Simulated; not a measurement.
## What a change does: single-point calculation on HfO₂

System: HfO₂ (P1, 6 atoms in the cell).
Method of run A: DFT PBE, scalar-relativistic, plane waves, PAW, no spin polarisation (unnamed code).

The structure derives from a Materials Project entry. Text and figures count atoms from 1; the logs count them from 0 in places.

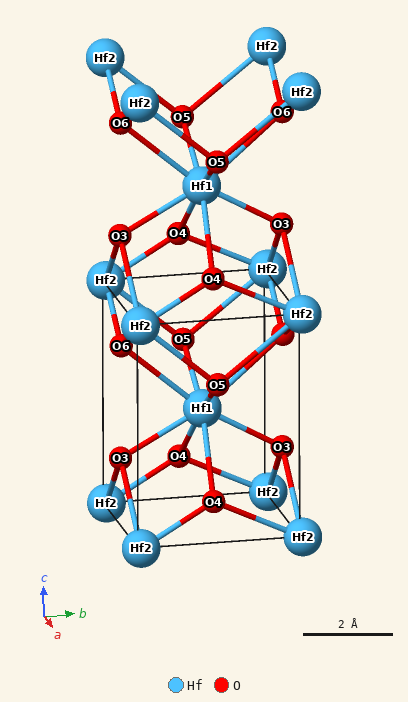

The structure (ball-and-stick view of the cell of the calculation, set on other vectors, repeated 1 × 1 × 2, seen at an oblique angle; atoms are numbered from 1 in the order of the input).

### Input file, run A
```yaml
crystal:
  lattice:
    - [3.7991186363, -0.0779656002, -0.0098836521]
    - [-0.0779656002, 3.6509667503, -0.0238277322]
    - [-0.0144347452, -0.0347996104, 5.2628076266]
  atoms:
    - { symbol: Hf, position: [0.4914190968, 0.5046184767, 0.5010799005] }
    - { symbol: Hf, position: [-0.019355404, -0.001414625, 0.0020299548] }
    - { symbol: O, position: [-0.0007590091, 0.499825293, 0.6978716371] }
    - { symbol: O, position: [0.5297696589, 0.0062725484, 0.8161007837] }
    - { symbol: O, position: [0.5067083904, -0.0139336438, 0.2887015461] }
    - { symbol: O, position: [-0.0077827329, 0.5046319506, 0.1942161777] }
basis:
  ecutwfc: 420
kpoints:
  mp_grid: { grid: [6, 6, 4] }
hamiltonian:
  xc: pbe
scf:
  occupations: { method: gaussian, width: 0.05 }
output:
  forces: true
  stress: true
  eigenvalues: true
```

Command:
```bash
dft run input.yaml --threads 1 --pin off --max-ram 2560MiB --backend cpu --events-out ev --progress --plain --runs-dir out
```

Hardware: 1 thread of Arm Neoverse V2, 24 GiB of memory available, shared host.

### Output, shortened to warnings, some set-up lines, iterations and results (run A)
```
Basis set: ecut = 420 eV, 1429 PW (Γ), exchange–correlation on 54×50×72 points (8 copies of the dense FFT grid, shifted against one another)
Symmetry: 1 space group operations
k-points: 76 of 144 (time reversal used)
Initial density: superposition of atomic densities (neutral atoms: chi_scale 0, normalization atom), corrected by the library's trained network
[...]
SCF iter   1: F=—  HF=-33722.395489 eV  |F-HF|=—  |Δ(HF+E_count)|=         —  Δρ=2.77e-3  dr2=1.51e-3  ethr=1.77e-3  ⟨swp⟩=5.5  Hψ=10939  notcnv=0
SCF iter   2: F=—  HF=-33722.396914 eV  |F-HF|=—  |Δ(HF+E_count)|=   1.42e-3  Δρ=1.48e-3  dr2=5.18e-4  ethr=1.99e-6  ⟨swp⟩=2.5  Hψ=6913  notcnv=0
SCF iter   3: F=—  HF=-33722.397409 eV  |F-HF|=—  |Δ(HF+E_count)|=   4.96e-4  Δρ=5.30e-4  dr2=1.52e-4  ethr=6.81e-7  ⟨swp⟩=2.0  Hψ=5873  notcnv=0
SCF iter   4: F=—  HF=-33722.397367 eV  |F-HF|=—  |Δ(HF+E_count)|=   4.20e-5  Δρ=1.48e-4  dr2=1.29e-5  ethr=2.00e-7  ⟨swp⟩=2.0  Hψ=5838  notcnv=0
SCF iter   5: F=—  HF=-33722.397347 eV  |F-HF|=—  |Δ(HF+E_count)|=   2.06e-5  Δρ=6.29e-5  dr2=3.17e-6  ethr=1.70e-8  ⟨swp⟩=2.0  Hψ=4898  notcnv=0
SCF iter   6: F=—  HF=-33722.397350 eV  |F-HF|=—  |Δ(HF+E_count)|=   3.25e-6  Δρ=2.91e-5  dr2=6.40e-7  ethr=4.17e-9  ⟨swp⟩=2.0  Hψ=5502  notcnv=0
SCF iter   7: F=—  HF=-33722.397350 eV  |F-HF|=—  |Δ(HF+E_count)|=   1.60e-7  Δρ=1.39e-5  dr2=1.16e-7  ethr=8.42e-10  ⟨swp⟩=2.0  Hψ=5506  notcnv=0
SCF iter   8: F=-33722.397350 eV  HF=-33722.397350 eV  |F-HF|=1.40e-9  |Δ(HF+E_count)|=   1.36e-7  Δρ=4.52e-6  dr2=1.20e-8  ethr=1.32e-10  ⟨swp⟩=7.5  Hψ=13221  notcnv=0
SCF 1 converged in 8 iterations: F = -33722.397350 eV  dr2 = 1.20e-8
SCF converged after 8 iterations
Free energy (F): -33722.397350 eV
Harris-Foulkes:  -33722.397350 eV  (|F-HF|=1.40e-9)
Internal energy: -33722.397350 eV  (E = F + TS)
E sigma→0 (E₀):  -33722.397350 eV
Fermi energy:    15.412765 eV
--- Per-component energies (eV) ---
  E_band       = -70.082506
  E_kinetic    = 1531.207615
  E_local      = -12221.465027  (includes V_loc(G=0)·N_el)
  E_nonlocal   = -2295.909173
  E_hartree    = 5553.517292
  E_xc         = -891.982772
  E_vxc        = -904.806697  (∫ρ·V_xc dr)
  E_paw        = -14483.174450  (= ΣΔE_a)
  E_vpaw       = 2713.851158  (= ΣTr[D̂ρ^β])
  E_aug_tail   = 0.009812  (compensation charges beyond the density's cutoff)
  E_ewald      = -10914.600647
  E_smearing   = -0.000000  (= −TS)
  E_closure    = -0.000000  (closes the sum)
  Σ components = -33722.397350   (vs F -33722.397350, Δ=0.00e0)
--- Forces (eV/Å), atoms counted from 1 ---
  atom   1  Hf     0.28863287    -0.14793069     0.09123375
  atom   2  Hf     1.02604723     0.01229468     0.08794758
  atom   3  O      0.56033729     0.19185926    -0.75229472
  atom   4  O     -2.03381712    -0.23790699    -1.33826801
  atom   5  O     -0.06697438     0.60532225     1.57730375
  atom   6  O      0.22572609    -0.42362393     0.33402755
  max |Σ_I F_I| component: 5.01e-5 eV/Å
--- Stress (GPa, compression-positive) ---
      -16.564654       6.463602       2.538325
        6.463602     -14.758964      -0.840631
        2.538325      -0.840631      -5.506409
  P = ⅓ Tr σ = -12.2767 GPa (-122.767 kbar)
```

The input of run B differs as follows (lines with − go, lines with + come):
```diff
-basis:
-  ecutwfc: 420
+  pseudopotentials: { kind: paw, source: jth }
```

How does run B compare with run A?

The total energies belong to different models, so their difference says nothing on which is more stable or more accurate. The pressure goes from −12.28 to −14.36 GPa. The SCF takes 10 iterations against 8. The plane waves at Γ go from 1429 to 8485. On the same kind of shared host run B took about 3 times as long. The two runs start from different initial densities, which also moves the count.

### Output, shortened to warnings, some set-up lines, iterations and results (run B)
```
Warning: [file] the checks of this Hf dataset prove no rule for summing its radial tables, as where they were carried onto another mesh than they were made on, and Gregory's rule is taken, under which a leading mesh point left out moves its sums only by what lay on the interval it spanned. That does not make them correct, and they differ from Quantum ESPRESSO's on this file; a re-export a …
Warning: [file] the checks of this O dataset prove no rule for summing its radial tables, as where they were carried onto another mesh than they were made on, and Gregory's rule is taken, under which a leading mesh point left out moves its sums only by what lay on the interval it spanned. That does not make them correct, and they differ from Quantum ESPRESSO's on this file; a re-export a fraction …
Basis set: ecut = 1380 eV, 8485 PW (Γ), exchange–correlation on 96×90×128 points (8 copies of the dense FFT grid, shifted against one another)
Symmetry: 1 space group operations
k-points: 76 of 144 (time reversal used)
Initial density: superposition of atomic densities (chi_scale 0.1, normalization cell, long waves kept (reshape's long-wave potential 0.01 eV rms))
[...]
SCF iter   1: F=—  HF=-21224.972124 eV  |F-HF|=—  |Δ(HF+E_count)|=         —  Δρ=5.11e-2  dr2=1.92e0  ethr=3.10e-3  ⟨swp⟩=6.5  Hψ=11291  notcnv=0
SCF iter   2: F=—  HF=-21224.770165 eV  |F-HF|=—  |Δ(HF+E_count)|=   2.02e-1  Δρ=3.21e-2  dr2=4.70e-1  ethr=3.10e-3  ⟨swp⟩=2.7  Hψ=4204  notcnv=0  defer=143
SCF iter   3: F=—  HF=-21224.787435 eV  |F-HF|=—  |Δ(HF+E_count)|=   1.73e-2  Δρ=1.33e-2  dr2=1.60e-1  ethr=9.78e-4  ⟨swp⟩=2.1  Hψ=3233  notcnv=0  defer=143
SCF iter   4: F=—  HF=-21224.781749 eV  |F-HF|=—  |Δ(HF+E_count)|=   5.69e-3  Δρ=2.65e-3  dr2=5.60e-3  ethr=3.34e-4  ⟨swp⟩=2.0  Hψ=3608  notcnv=0  defer=143
SCF iter   5: F=—  HF=-21224.787164 eV  |F-HF|=—  |Δ(HF+E_count)|=   5.41e-3  Δρ=9.11e-4  dr2=5.95e-4  ethr=1.17e-5  ⟨swp⟩=2.0  Hψ=3278  notcnv=0  defer=67
SCF iter   6: F=—  HF=-21224.787700 eV  |F-HF|=—  |Δ(HF+E_count)|=   5.36e-4  Δρ=8.53e-4  dr2=4.20e-4  ethr=1.24e-6  ⟨swp⟩=2.0  Hψ=3388  notcnv=0  defer=67
SCF iter   7: F=—  HF=-21224.787670 eV  |F-HF|=—  |Δ(HF+E_count)|=   2.98e-5  Δρ=1.55e-4  dr2=1.19e-5  ethr=8.74e-7  ⟨swp⟩=2.0  Hψ=3225  notcnv=0  defer=67
SCF iter   8: F=—  HF=-21224.787710 eV  |F-HF|=—  |Δ(HF+E_count)|=   3.95e-5  Δρ=4.64e-5  dr2=1.11e-6  ethr=2.47e-8  ⟨swp⟩=2.0  Hψ=4019  notcnv=0  defer=67
SCF iter   9: F=—  HF=-21224.787710 eV  |F-HF|=—  |Δ(HF+E_count)|=   6.37e-7  Δρ=1.88e-5  dr2=1.67e-7  ethr=2.32e-9  ⟨swp⟩=2.0  Hψ=3337  notcnv=0  defer=67
SCF iter  10: F=-21224.787711 eV  HF=-21224.787711 eV  |F-HF|=1.92e-8  |Δ(HF+E_count)|=   2.09e-7  Δρ=4.39e-6  dr2=9.47e-9  ethr=2.08e-10  ⟨swp⟩=12.0  Hψ=10422  notcnv=0
SCF 1 converged in 10 iterations: F = -21224.787711 eV  dr2 = 9.47e-9
SCF converged after 10 iterations
Free energy (F): -21224.787711 eV
Harris-Foulkes:  -21224.787711 eV  (|F-HF|=1.92e-8)
Internal energy: -21224.787711 eV  (E = F + TS)
E sigma→0 (E₀):  -21224.787711 eV
Fermi energy:    12.441611 eV
--- Per-component energies (eV) ---
  E_band       = -287.106761
  E_kinetic    = 1105.699536
  E_local      = -1085.245885  (includes V_loc(G=0)·N_el)
  E_nonlocal   = -870.349882
  E_hartree    = 787.709007
  E_xc         = -812.533898
  E_vxc        = -631.071978  (∫ρ·V_xc dr)
  E_paw        = -16816.174319  (= ΣΔE_a)
  E_vpaw       = -381.558004  (= ΣTr[D̂ρ^β])
  E_aug_tail   = 0.000050  (compensation charges beyond the density's cutoff)
  E_ewald      = -3533.892320
  E_smearing   = -0.000000  (= −TS)
  E_closure    = 0.000000  (closes the sum)
  Σ components = -21224.787711   (vs F -21224.787711, Δ=0.00e0)
--- Forces (eV/Å), atoms counted from 1 ---
  atom   1  Hf     0.29872591    -0.14104290     0.08549069
  atom   2  Hf     1.00746553     0.00938931     0.10798456
  atom   3  O      0.55964397     0.19838904    -0.76423531
  atom   4  O     -2.02417087    -0.24324727    -1.32799026
  atom   5  O     -0.06293968     0.60187516     1.60511193
  atom   6  O      0.22130200    -0.42537323     0.29364990
  max |Σ_I F_I| component: 2.69e-5 eV/Å
--- Stress (GPa, compression-positive) ---
      -18.679947       6.552308       2.542219
        6.552308     -16.939909      -0.817462
        2.542219      -0.817462      -7.470068
  P = ⅓ Tr σ = -14.3633 GPa (-143.633 kbar)
```

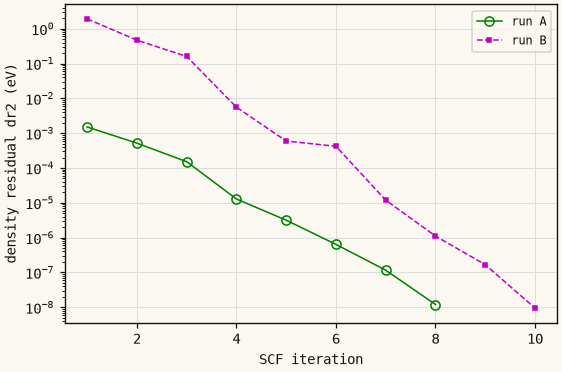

Convergence of the two runs: density residual dr2 against the SCF iteration. Run A takes 8 iterations in all, and run B takes 10.

### The two runs side by side

```tsv
quantity	run A	run B
outcome	converged	converged
free energy per atom (eV)	−5620.3996	−3537.4646
gap on the mesh (eV)	4.13	4.10
pressure (GPa)	−12.28	−14.36
largest force (eV/Å)	2.446	2.433
SCF iterations	8	10
irreducible k-points	76	76
plane waves at Γ	1429	8485
wall time (shared host)	18 s	56 s
```

For both runs: Spin–orbit coupling is left out, which matters for Hf.
